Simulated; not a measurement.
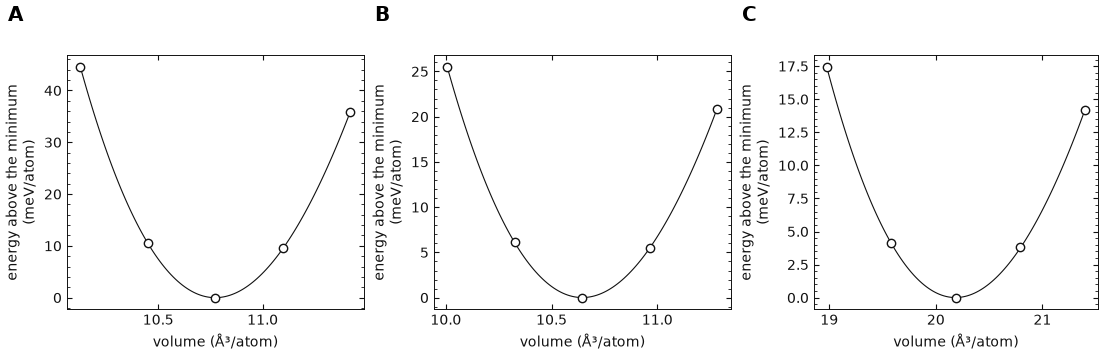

Each panel shows the energy above the minimum against volume for one of these solids: AlN, P6_3mc (No. 186); TaN, Fm-3m (No. 225); ZnS, P6_3mc (No. 186).

Method: third-order Birch-Murnaghan fit to density functional energies at scaled volumes of the given relaxed cell, shape and atoms relaxed at each volume (as far as symmetry leaves them free); energies count from the fitted minimum; plane waves with PAW datasets, Γ-centred k mesh. Level: PBE, no spin polarisation.

**Which panel belongs to which solid?**

A is TaN (energy above the minimum from 0.0 meV/atom to 44.5 meV/atom, V0 10.77 Å³/atom, B0 329 GPa); B is AlN (energy above the minimum from 0.0 meV/atom to 25.5 meV/atom, V0 10.65 Å³/atom, B0 193 GPa); C is ZnS (energy above the minimum from 0.0 meV/atom to 17.4 meV/atom, V0 20.18 Å³/atom, B0 69.1 GPa).

Timing: 15 of the runs behind this (inputs of 2 to 4 atoms) took 3.7 to 46 s of wall time each (median 8.2 s), on 1 to 2 threads of various Arm Neoverse and Intel Xeon processors. The hosts were shared with other jobs. The program was a development build.
